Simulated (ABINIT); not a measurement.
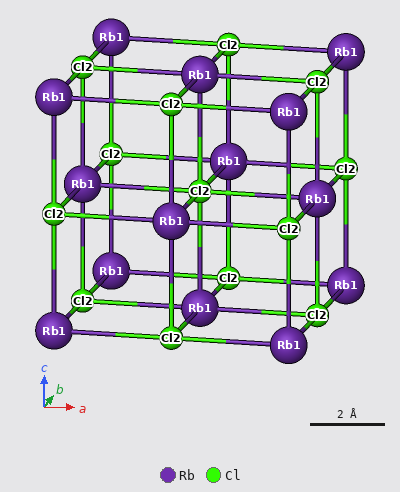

Fig. 1: The structure (ball-and-stick view of the cell 4 times as large as that of the calculation, set on its symmetry axes, seen slightly off an axis; atoms are numbered from 1 in the order of the input). Near neighbours in the crystal (not all of them lie inside the picture): Rb has 6 Cl at 3.28 Å; Cl has 6 Rb at 3.28 Å.

# Positron calculation of RbCl (part 1 of 2)

System: RbCl (Fm-3m, 2 atoms in the cell).
Method: Kohn-Sham DFT of a periodic cell, PBEsol, JTH PAW PBE v2.0, no spin polarisation (ABINIT 10.8.3).

The structure derives from an entry of the Crystallography Open Database.

### Input file
```
# Datasets
ndtset 2

# Pseudopotentials
pp_dirpath "./"
pseudos "Rb.GGA_PBE-JTH.xml, Cl.GGA_PBE-JTH.xml"

# Structure
acell 4.6374964818 4.6374964818 4.6374964818 Angstrom
rprim
     0.0000000000     0.7071067812     0.7071067812
     0.7071067812     0.0000000000     0.7071067812
     0.7071067812     0.7071067812     0.0000000000
ntypat 2
znucl 37 17
natom 2
typat 1 2
chkprim 0
chksymtnons 0
tolsym 1.0e-6
xred
            0.0            0.0            0.0
            1/2            1/2            1/2

# Plane-wave basis
ecut 25.0
pawecutdg 47.0
ecutsm 0.5

# Exchange and correlation
ixc -116133

# SCF cycle
nstep 80

# Output
iomode 3
prteig 0
prtebands 0
prtwf 0

# Dataset 1: electrons
kptopt1 1
ngkpt1 5 5 5
nshiftk1 1
shiftk1 0.0 0.0 0.0
nband1 12
occopt1 3
tsmear1 0.00183747
tolvrs1 1.0e-10
prtden1 1

# Dataset 2: positron in the electrons' density
positron2 1
ixcpositron2 11
getden2 1
kptopt2 0
nkpt2 1
kpt2 0.0 0.0 0.0
nband2 1
occopt2 2
occ2 1.0
posocc2 1.0
toldfe2 1.0e-7
nline2 10
nnsclo2 2
optforces2 0
optstress2 0
prtden2 0
```

Run as:
```bash
abinit run.abi > log 2>&1
```

### Output
```
.Version 10.8.3 of ABINIT
 DATASET    1 : space group Fm -3 m (#225); Bravais cF (face-center cubic)
================================================================================
 Values of the parameters that define the memory need for DATASET  1.
     intxc =       0    ionmov =       0      iscf =      17    lmnmax =      13
     lnmax =       5     mgfft =      40  mpssoang =       3    mqgrid =    3001
     natom =       2  nloc_mem =       2    nspden =       1   nspinor =       1
    nsppol =       1      nsym =      48    n1xccc =       1    ntypat =       2
    occopt =       3   xclevel =       2
       mpw =        2855          nfft =       64000          nkpt =          10
 PAW method is used; the additional fine FFT grid is defined by:
   mgfftf=        60    nfftf =    216000
================================================================================
================================================================================

 DATASET    2 : space group Fm -3 m (#225); Bravais cF (face-center cubic)
================================================================================
 Values of the parameters that define the memory need for DATASET  2.
     intxc =       0    ionmov =       0      iscf =      17    lmnmax =      13
     lnmax =       5     mgfft =      40  mpssoang =       3    mqgrid =    3001
     natom =       2  nloc_mem =       2    nspden =       1   nspinor =       1
    nsppol =       1      nsym =      48    n1xccc =       1    ntypat =       2
    occopt =       2   xclevel =       2
       mpw =        1371          nfft =       64000          nkpt =           1
 PAW method is used; the additional fine FFT grid is defined by:
   mgfftf=        60    nfftf =    216000
================================================================================
================================================================================

--------------------------------------------------------------------------------
------------- Echo of variables that govern the present computation ------------
--------------------------------------------------------------------------------
 -outvars: echo values of preprocessed input variables --------
            acell      8.7635982605E+00  8.7635982605E+00  8.7635982605E+00 Bohr
              amu      8.54678000E+01  3.54527000E+01
          chkprim           0
      chksymtnons           0
             ecut      2.50000000E+01 Hartree
           ecutsm      5.00000000E-01 Hartree
           getden1          0
           getden2          1
              ixc     -116133
      ixcpositron1          1
      ixcpositron2         11
           jdtset        1    2
           kptopt1          1
           kptopt2          0
         kptrlatt        5    0    0      0    5    0      0    0    5
          kptrlen1     4.38179913E+01
          kptrlen2     3.00000000E+01
            natom           2
            nband1         12
            nband2          1
           ndtset           2
            ngfft          40      40      40
          ngfftdg          60      60      60
             nkpt1         10
             nkpt2          1
            nline1          4
            nline2         10
           nnsclo1          0
           nnsclo2          2
            nstep          80
             nsym          48
           ntypat           2
           occopt1          3
           occopt2          2
        optforces1          2
        optforces2          0
        optstress1          1
        optstress2          0
        pawecutdg      4.70000000E+01 Hartree
         positron1          0
         positron2          1
           prtden1          1
           prtden2          0
        prtebands           0
           prteig           0
            prtwf           0
            rprim      0.0000000000E+00  7.0710678120E-01  7.0710678120E-01
                       7.0710678120E-01  0.0000000000E+00  7.0710678120E-01
                       7.0710678120E-01  7.0710678120E-01  0.0000000000E+00
           shiftk1     0.00000000E+00  0.00000000E+00  0.00000000E+00
           shiftk2     5.00000000E-01  5.00000000E-01  5.00000000E-01
          spgroup         225
           toldfe1     0.00000000E+00 Hartree
           toldfe2     1.00000000E-07 Hartree
           tolsym      1.00000000E-06
           tolvrs1     1.00000000E-10
           tolvrs2     0.00000000E+00
           tsmear1     1.83747000E-03 Hartree
           tsmear2     1.00000000E-02 Hartree
            typat      1  2
           useylm           1
           xangst      0.0000000000E+00  0.0000000000E+00  0.0000000000E+00
                       3.2792052101E+00  3.2792052101E+00  3.2792052101E+00
            xcart      0.0000000000E+00  0.0000000000E+00  0.0000000000E+00
                       6.1967997577E+00  6.1967997577E+00  6.1967997577E+00
             xred      0.0000000000E+00  0.0000000000E+00  0.0000000000E+00
                       5.0000000000E-01  5.0000000000E-01  5.0000000000E-01
            znucl       37.00000   17.00000

================================================================================

 chkinp: Checking input parameters for consistency, jdtset=   1.

 chkinp: Checking input parameters for consistency, jdtset=   2.

================================================================================
== DATASET  1 ==================================================================

--- !DatasetInfo
iteration_state: {dtset: 1, }
dimensions: {natom: 2, nkpt: 10, mband: 12, nsppol: 1, nspinor: 1, nspden: 1, mpw: 2855, }
cutoff_energies: {ecut:  25.0, pawecutdg:  47.0, }
electrons: {nelect:   1.60000000E+01, charge:   0.00000000E+00, occopt:   3.00000000E+00, tsmear:   1.83747000E-03, }
meta: {optdriver: 0, ionmov: 0, optcell: 0, iscf: 17, paral_kgb: 0, }
...

 Real(R)+Recip(G) space primitive vectors, cartesian coordinates (Bohr,Bohr^-1):
 R(1)=  0.0000000  6.1967998  6.1967998  G(1)= -0.0806868  0.0806868  0.0806868
 R(2)=  6.1967998  0.0000000  6.1967998  G(2)=  0.0806868 -0.0806868  0.0806868
 R(3)=  6.1967998  6.1967998  0.0000000  G(3)=  0.0806868  0.0806868 -0.0806868
 Unit cell volume ucvol=  4.7591828E+02 bohr^3
 Angles (23,13,12)=  6.00000000E+01  6.00000000E+01  6.00000000E+01 degrees

 Coarse grid specifications (used for wave-functions):

 getcut: wavevector=  0.0000  0.0000  0.0000  ngfft=  40  40  40
         ecut(hartree)=     25.000   => boxcut(ratio)=   2.02788

 Fine grid specifications (used for densities):

 getcut: wavevector=  0.0000  0.0000  0.0000  ngfft=  60  60  60
         ecut(hartree)=     47.000   => boxcut(ratio)=   2.21848

 getcut : COMMENT -
  Note that boxcut > 2.2 ; recall that boxcut=Gcut(box)/Gcut(sphere) = 2
  is sufficient for exact treatment of convolution.
  Such a large boxcut is a waste : you could raise ecut
  e.g. ecut=   57.829220 Hartrees makes boxcut=2

--- Pseudopotential description ------------------------------------------------
- pspini: atom type   1  psp file is ./Rb.GGA_PBE-JTH.xml
 Pseudopotential format is: paw10
 basis_size (lnmax)=  5 (lmn_size= 13), orbitals=   0   0   1   1   2
 Spheres core radius: rc_sph= 2.31324876
 Shapefunction is BESSEL type: shapef(r,l)=aa(1,l)*jl(q(1,l)*r)+aa(2,l)*jl(q(2,l)*r)
 Radius for shape functions =  1.75956284
 Compensation charge density is not taken into account in XC energy/potential

- pspini: atom type   2  psp file is ./Cl.GGA_PBE-JTH.xml
 Pseudopotential format is: paw10
 basis_size (lnmax)=  4 (lmn_size=  8), orbitals=   0   0   1   1
 Spheres core radius: rc_sph= 1.80364889
 Shapefunction is SIN type: shapef(r)=[sin(pi*r/rshp)/(pi*r/rshp)]**2
 Radius for shape functions =  1.25423680
 Compensation charge density is not taken into account in XC energy/potential

   8.69877870E+02                                ecore*ucvol(ha*bohr**3)
--------------------------------------------------------------------------------

================================================================================

--- !BeginCycle
iteration_state: {dtset: 1, }
solver: {iscf: 17, nstep: 80, nline: 4, wfoptalg: 10, }
tolerances: {tolvrs: 1.00E-10, }
...

     iter   Etot(hartree)      deltaE(h)  residm     nres2
 ETOT  1  -39.582661444839    -3.958E+01 2.081E-02 3.226E+00
 ETOT  2  -39.602556487311    -1.990E-02 1.532E-03 8.541E-01
 ETOT  3  -39.602035726091     5.208E-04 2.460E-04 3.109E-01
 ETOT  4  -39.602268500089    -2.328E-04 3.312E-04 1.457E-02
 ETOT  5  -39.602449304695    -1.808E-04 3.513E-04 8.923E-04
 ETOT  6  -39.602458600836    -9.296E-06 1.834E-04 2.502E-04
 ETOT  7  -39.602458921048    -3.202E-07 4.026E-04 1.095E-05
 ETOT  8  -39.602459153183    -2.321E-07 1.505E-04 2.698E-06
 ETOT  9  -39.602459182995    -2.981E-08 2.848E-04 7.268E-08
 ETOT 10  -39.602459183048    -5.341E-11 8.021E-05 1.267E-08
 ETOT 11  -39.602459183063    -1.516E-11 1.383E-04 6.158E-10
 ETOT 12  -39.602459183064    -2.984E-13 3.371E-05 1.071E-10
 ETOT 13  -39.602459183064    -3.979E-13 5.588E-05 1.395E-12

 At SCF step   13       nres2   =  1.39E-12 < tolvrs=  1.00E-10 =>converged.

 Cartesian components of stress tensor (hartree/bohr^3)
  sigma(1 1)=  8.70623591E-08  sigma(3 2)=  0.00000000E+00
  sigma(2 2)=  8.70623591E-08  sigma(3 1)=  0.00000000E+00
  sigma(3 3)=  8.70623591E-08  sigma(2 1)=  0.00000000E+00

--- !ResultsGS
iteration_state: {dtset: 1, }
comment   : Summary of ground state results
lattice_vectors:
- [  0.0000000,   6.1967998,   6.1967998, ]
- [  6.1967998,   0.0000000,   6.1967998, ]
- [  6.1967998,   6.1967998,   0.0000000, ]
lattice_lengths: [   8.76360,    8.76360,    8.76360, ]
lattice_angles: [ 60.000,  60.000,  60.000, ] # degrees, (23, 13, 12)
lattice_volume:   4.7591828E+02
convergence: {deltae: -3.979E-13, res2:  1.395E-12, residm:  5.588E-05, diffor: null, }
etotal    :  -3.96024592E+01
entropy   :   0.00000000E+00
fermie    :   1.54451305E-02
cartesian_stress_tensor: # hartree/bohr^3
- [  8.70623591E-08,   0.00000000E+00,   0.00000000E+00, ]
- [  0.00000000E+00,   8.70623591E-08,   0.00000000E+00, ]
- [  0.00000000E+00,   0.00000000E+00,   8.70623591E-08, ]
pressure_GPa:  -2.5615E-03
xred      :
- [  0.0000E+00,   0.0000E+00,   0.0000E+00, Rb]
- [  5.0000E-01,   5.0000E-01,   5.0000E-01, Cl]
cartesian_forces: # hartree/bohr
- [ -0.00000000E+00,  -0.00000000E+00,  -0.00000000E+00, ]
- [ -0.00000000E+00,  -0.00000000E+00,  -0.00000000E+00, ]
force_length_stats: {min:   0.00000000E+00, max:   0.00000000E+00, mean:   0.00000000E+00, }
...

 Integrated electronic density in atomic spheres:
 ------------------------------------------------
 Atom  Sphere_radius  Integrated_density
    1        2.31325          6.88919413
    2        1.80365          4.32534306

================================================================================

 ----iterations are completed or convergence reached----
```

Run time: the ABINIT run behind this (2 atoms in its input) took 25 s (wall time) on one thread of Arm Neoverse N1. The host was shared, so the time is rough.
